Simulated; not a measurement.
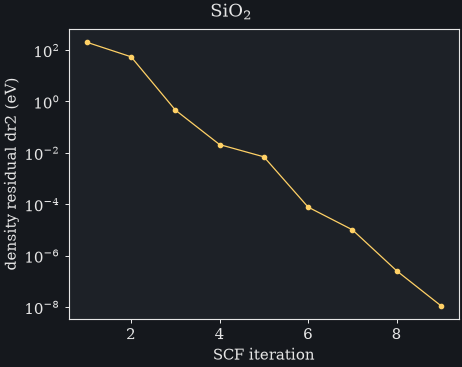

The plot shows the SCF iterations of a calculation: density residual dr2. The starting density is a sum of atomic densities corrected by a trained network.

SiO₂ (6 atoms in the cell), run with an electronic-structure code.

```
crystal:
  lattice:
    - [-2.5133693064, 2.5133693064, 3.6893905427]
    - [2.5133693064, -2.5133693064, 3.6893905427]
    - [2.5133693064, 2.5133693064, -3.6893905427]
  atoms:
    - { symbol: Si, position: [0.0, 0.0, 0.0] }
    - { symbol: Si, position: [0.75, 0.25, 0.5] }
    - { symbol: O, position: [0.9494276377, 0.6425836371, 0.8420112748] }
    - { symbol: O, position: [0.3574163629, 0.2345949119, 0.3420112748] }
    - { symbol: O, position: [0.7654050881, 0.1425836371, 0.1579887252] }
    - { symbol: O, position: [0.8574163629, 0.0505723623, 0.6579887252] }
basis:
  ecutwfc: "80 eV"
kpoints:
  mp_grid: { grid: [6, 6, 6] }
hamiltonian:
  xc: pbe
scf:
  occupations: { method: gaussian, width: 0.05 }
  max_iter: 75
output:
  forces: true
  eigenvalues: true
  stress: true
```

Command:
```bash
dft run input.yaml --threads 1 --pin off --max-ram 2560MiB --backend cpu --events-out ev --progress --plain --runs-dir out
```

Q: Was self-consistency reached?

A: Converged, in 9 iterations. The residual falls at every step.

Q: Is anything amiss with this input?

A: The input holds a fault (a cutoff far too low). The SCF closed all the same, which doesn't make the results meaningful for the real system.

Time and hardware: the run behind this (6 atoms in its input) took 2.2 s of wall time on one thread of Arm Neoverse V2, with a peak memory of 0.25 GiB. The host was shared with other jobs. The program was a development build.
